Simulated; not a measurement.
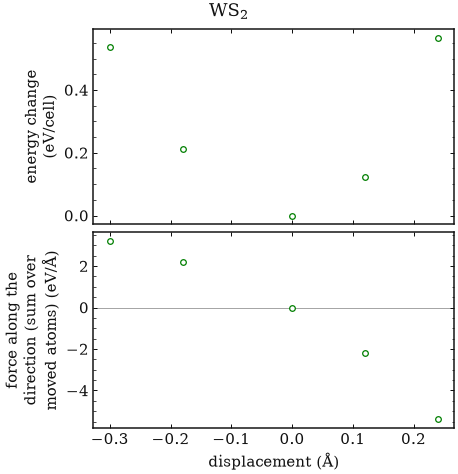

The plot gives the computed energy change and force along the direction (sum over moved atoms) against displacement for WS₂, space group R3m (No. 160).

Starting cell:
```xyz
12
Lattice="-6.2408 0.0000 0.0000 -3.1204 5.4047 0.0000 -3.1204 1.8016 -5.8414" Properties=species:S:1:pos:R:3 pbc="T T T"
W    -6.2408    5.4047   -0.0112
W    -4.6806    2.7023   -0.0112
W    -9.3612    5.4047   -0.0112
W    -7.8010    2.7023   -0.0112
S    -6.2408    5.4047   -4.2849
S    -4.6806    2.7023   -4.2849
S    -9.3612    5.4047   -4.2849
S    -7.8010    2.7023   -4.2849
S    -3.1204    3.6031   -1.5809
S    -1.5602    0.9008   -1.5809
S    -6.2408    3.6031   -1.5809
S    -4.6806    0.9008   -1.5809
```

Computed with an electronic-structure code: one atom of a crystal moved along a line, all else fixed, by plane-wave density functional theory with PAW datasets, free energies less that of the undisturbed cell; scalar-relativistic. Level: PBEsol with D3(BJ), no spin polarisation.

wave cutoff 420 eV; k mesh 6×6×6; occupations Gaussian; smearing width 0.05 eV; k shift (0, 0, 0) (mesh steps); start relaxed; moved atom 5; direction (−0.6533, −0.3772, −0.6564) (Cartesian unit vector).

Question: Is the starting structure at a minimum along this coordinate?

Answer: Yes: the energy rises on both sides of the starting structure, which is therefore a minimum along this path.

Question: How does the force along the direction (sum over moved atoms) vary with displacement?

Answer: It falls from 3.19 eV/Å at displacement −0.30 Å to −5.40 eV/Å at 0.24 Å, and changes sign near 0.00 Å.

Time and hardware: 5 of the runs behind this (PBEsol+D3(BJ) single point; inputs of 12 atoms) needed 27 to 65 s of wall time each (median 62 s), on one thread of AMD EPYC 7R43 (Zen 3). Launch command: `dft run input.yaml --threads 1 --pin off --max-ram 2560MiB --backend cpu --events-out ev --progress --plain --runs-dir out`. The hosts were shared, and the program was a development build.
